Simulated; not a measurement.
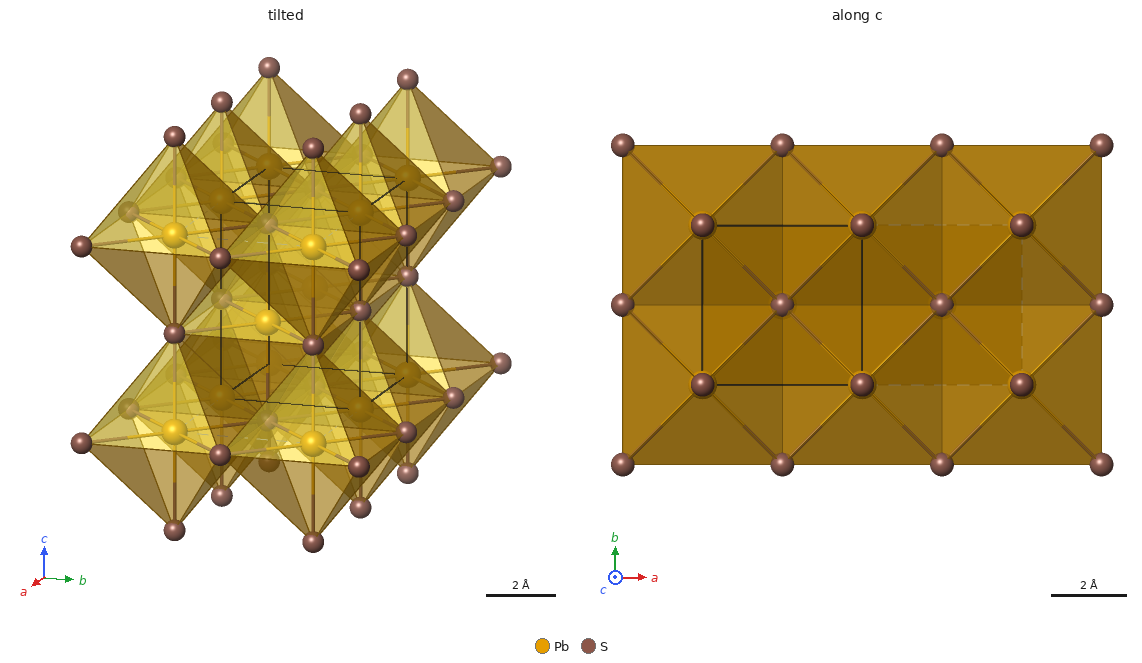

View slightly off an axis and along the c axis, drawn as a polyhedral model. A block of 2×1×1 cells is shown, with one conventional unit cell in solid outline. Some neighbours outside the box are added.

PbS, space group I4/mmm (No. 139), a = 4.28 Å, b = 4.28 Å, c = 5.93 Å, α = 90.00°, β = 90.00°, γ = 90.00°.

Electronic-structure method: DFT r2SCAN, scalar-relativistic, plane waves, PAW. Parameters: E_cut = 500 eV, k-points about 0.23 Å⁻¹ apart, Gaussian smearing of 0.05 eV, no spin polarisation.

### Does it come out as a metal, or with a gap?

A semiconductor at this level, with a gap of 0.74 eV on the k-mesh (the true edges may lie between mesh points, so the gap can be somewhat smaller).

### What is the pressure at this volume?

The computed pressure is -0.9 GPa (stretched: it would shrink). The stress isn't hydrostatic: its largest component is 1.7 GPa in size.

Provenance: a structure as deposited in the Crystallography Open Database. The cell was then strained or its atoms displaced on purpose. A calculation with the program used it as input.

Run time: the r2SCAN single point behind this (2 atoms in its input) took 12 s on one thread (processor not recorded). The program was a development build.
